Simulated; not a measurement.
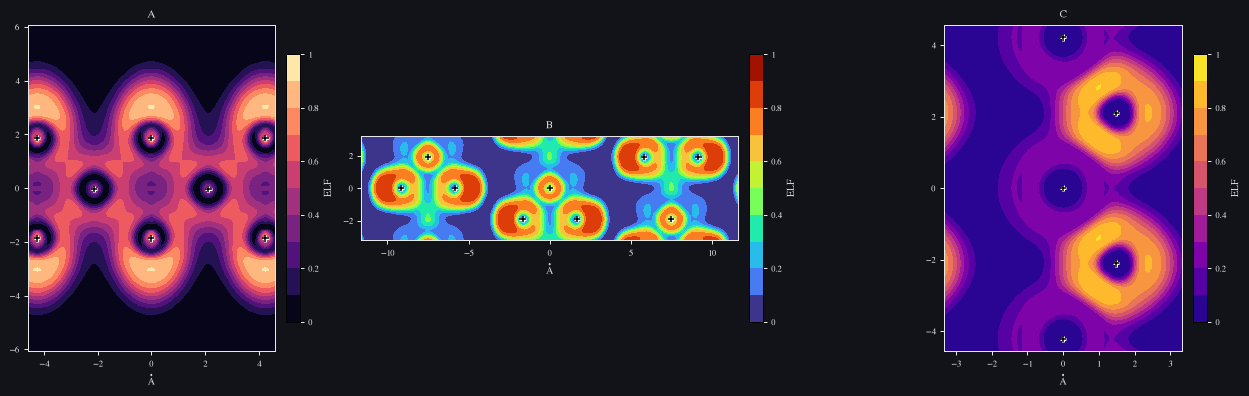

The electron localisation function of 3 systems, each on a plane through atoms (crosses mark nuclei in the plane).

Method: DFT PBE, scalar-relativistic, plane waves, PAW.

System 1: Al (slab), the (11̄0) plane of the calculation cell, a cut from vacuum to vacuum. Computed without spin polarisation.

System 2: InP, the (110) plane of the conventional cell. Space group F-43m.

```
In P
1.0
     5.96007    0.00000    0.00000
     0.00000    0.00000   -5.96007
     0.00000    5.96007    0.00000
In P
4 4
Cartesian
  2.9800 0.0000 -2.9800
  0.0000 2.9800 -2.9800
  0.0000 0.0000 0.0000
  2.9800 2.9800 0.0000
  1.4900 1.4900 -4.4701
  4.4701 4.4701 -4.4701
  4.4701 1.4900 -1.4900
  1.4900 4.4701 -1.4900
```

System 3: MoSe2, the (110) plane of the conventional cell. Space group R3m; a cell that goes back to a database of computed crystals (as listed there, or changed since), not necessarily the ambient phase; computed without spin polarisation.

```xyz
9
Lattice="3.3210 0.0000 0.0000 -1.6605 2.8760 0.0000 0.0000 0.0000 22.4873" Properties=species:S:1:pos:R:3 pbc="T T T"
Mo    1.6605    0.9587    0.0025
Mo    0.0000    1.9174    7.4984
Mo    0.0000    0.0000   14.9941
Se    0.0000    1.9174    1.6710
Se    0.0000    0.0000    9.1669
Se    1.6605    0.9587   16.6626
Se    0.0000    0.0000    5.8296
Se    1.6605    0.9587   13.3253
Se    0.0000    1.9174   20.8212
```

Which map belongs to which system?

Answer. Panel A is system 1, Al: the plane holds Al. Al–Al (2.81 Å): the ELF peaks at about 0.65 between the atoms. Panel B is system 3, MoSe2: the plane holds Mo and Se. Mo–Se (2.54 Å): the ELF is about 0.50 at the midpoint. Panel C is system 2, InP: the plane holds In and P. In–P (2.58 Å): the ELF peaks at about 0.90 in the valence shell of P, 0.9 Å from its nucleus, and is about 0.55 at the midpoint.

Wall-clock times: PBE single point (3 atoms), 2.5 s on 4 threads; PBE cell relaxation (2 runs, 2 to 3 atoms), 4.6 to 35 s each on 2 threads. They ran on AMD EPYC 7R43 (Zen 3) or Arm Neoverse V2. Launch command of the longest: `dft run input.yaml --threads 2 --pin off --max-ram 5120MiB --backend cpu --events-out ev --progress --plain --runs-dir out`. Each time covers all that its run computed. The hosts were shared with other jobs. The program was a development build.
